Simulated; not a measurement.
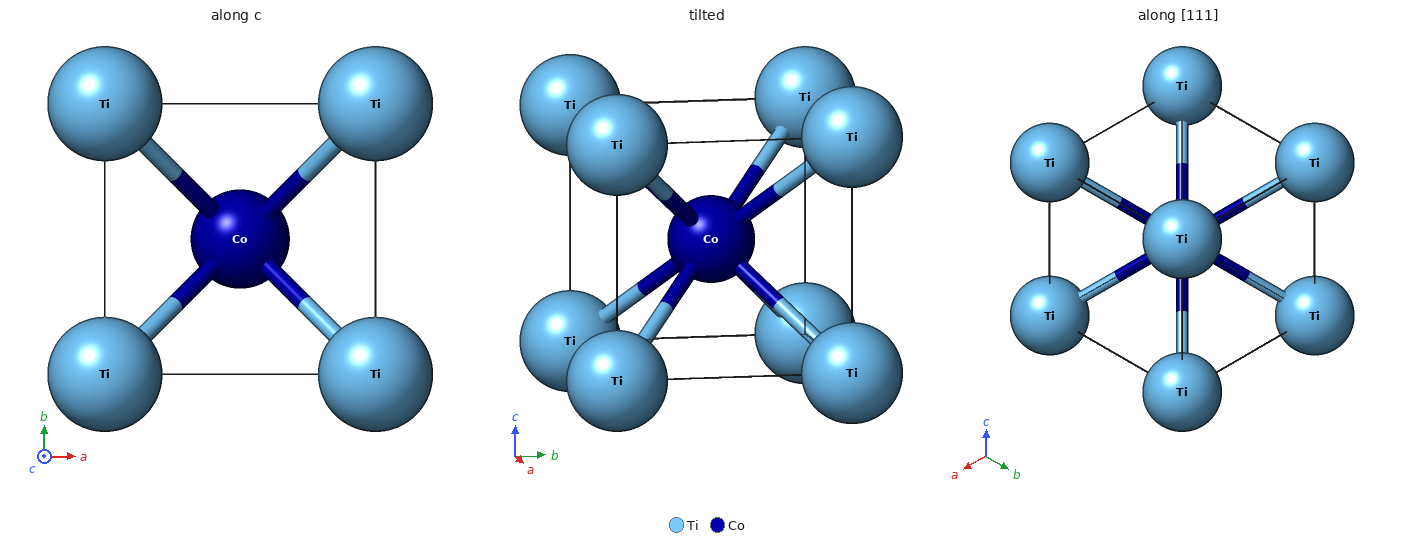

View along the c axis, slightly off an axis and along [111], drawn as a ball-and-stick model. The lines enclose the conventional unit cell; boundary atoms appear with their images.

Size of the cell: a = 2.99 Å, b = 2.99 Å, c = 2.99 Å, α = 90.00°, β = 90.00°, γ = 90.00°.

Connected in the drawing: Co–Ti up to 2.90 Å (cut-off distances).

**What is the formula unit?**

TiCo. The cell holds 1 Ti, 1 Co, counting shared atoms by their share.

**Which of the 230 space groups is it?**

Pm-3m (No. 221), with Ti on 1a and Co on 1b.

**Structure type?**

Caesium chloride (CsCl, B2) type.

**How many neighbours does Co have, and of what kind?**

Eight Ti in a cubic arrangement at about 2.6 Å. Some metal-metal contacts may not be counted.

**In how many dimensions do the bonds extend?**

The bonds build a three-dimensional framework.

Origin of the cell: a structure listed in the Materials Project. Earlier steps of the study may have refined or changed the cell and positions. A calculation with the program used it as input.

Cost: the run behind this (2 atoms in its input) needed 18 s of wall time on 2 threads of Intel Xeon 6975P-C (Granite Rapids), with a peak memory of 0.47 GiB. The host was shared, and the program was a development build.
